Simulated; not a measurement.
**Zn₂SeS: density, localisation and related maps**

Input

```
crystal:
  lattice:
    - [3.6440432993, 0.0, 0.0]
    - [0.0, 3.6440432993, 0.0]
    - [0.0, 0.0, 5.1474938896]
  atoms:
    - { symbol: Zn, position: [0.0, 0.0, 0.0] }
    - { symbol: Zn, position: [0.5, 0.5, 0.5] }
    - { symbol: Se, position: [0.5, 0.5, 0.0] }
    - { symbol: S, position: [0.0, 0.0, 0.5] }
basis:
  ecutwfc: 420
kpoints:
  mp_grid: { grid: [12, 12, 8] }
hamiltonian:
  xc: pbesol
scf:
  occupations: { method: gaussian, width: 0.1 }
output:
  forces: true
  stress: true
  eigenvalues: true
  write_density: true
  write_potential: true
  elf: true
  volumetric_format: npy
relax:
  adjacent_minimum: "off"
  f_tol: 0.01
  max_steps: 60
  cell: { stress_tol: 0.1 }
```

Launched as:

```sh
dft run input.yaml --threads 2 --pin off --max-ram 5120MiB --backend cpu --events-out ev --progress --plain --runs-dir out
```

Below, planes, directions and counts refer to the conventional cell (a = 3.64 Å, b = 3.64 Å, c = 5.16 Å, α = 90.00°, β = 90.00°, γ = 90.00°).

The fields are those of the relaxed geometry.

Space group P4/mmm; a cell that goes back to a database of computed crystals (as listed there, or changed since), not necessarily the ambient phase.

Theory: DFT PBEsol, scalar-relativistic, plane waves, PAW.

Core electrons are frozen (PAW), and the valence fields are smoothed inside the atomic spheres.

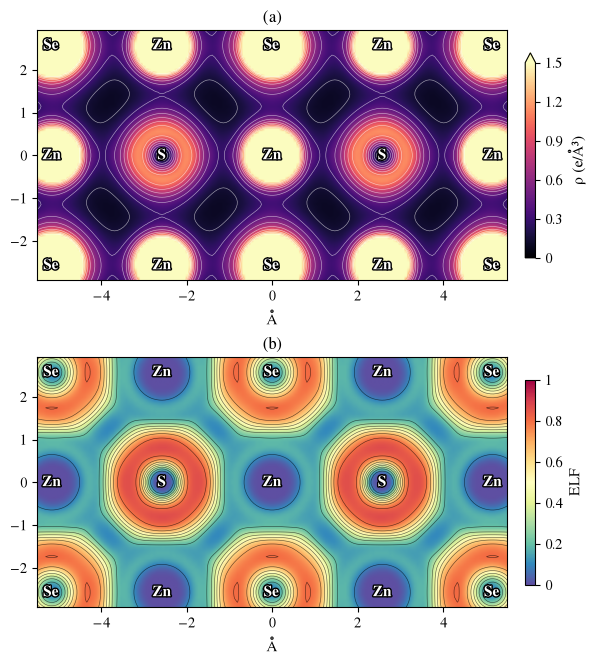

Figure 1. (a) valence charge density (pseudo); (b) electron localisation function on the (11̄0) plane of the conventional cell.

What does the map show?

- Atoms in the plane: Zn, Se and S.
- Zn–Se (2.57 Å): ρ is about 0.36 e/Å³ halfway; the ELF is about 0.50 at the midpoint.
- Zn–S (2.57 Å): the density is about 0.32 e/Å³ at the midpoint; the ELF peaks at about 0.85 in the valence shell of S, 0.8 Å from its nucleus, and drops to about 0.15 between the two atoms.
- Between the atoms the lowest density in this plane is 0.1 e/Å³.

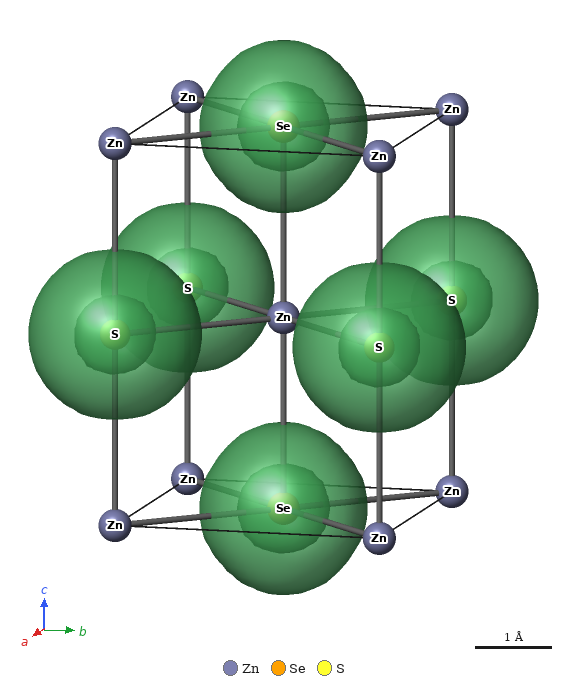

Figure 2. Isosurface of the electron localisation function at 0.7 (green), seen slightly off an axis. Core shells and regions of very low density are left out. Sticks mark near contacts.

Describe the localisation domains.

The ELF exceeds this value in one region wrapped around S (its valence shell) and one region wrapped around Se (its valence shell), counted in one cell of 4 atoms. Any copies at cell faces, edges or corners count once.

Does the calculation make it a metal, or give it a gap?

It is gapless in this calculation (a metal or semimetal).

Timing: the PBEsol cell relaxation behind this (4 atoms in its input) needed 28 s on 2 threads of Arm Neoverse V2, with a peak memory of 0.52 GiB. The host was shared, and the program was a development build.
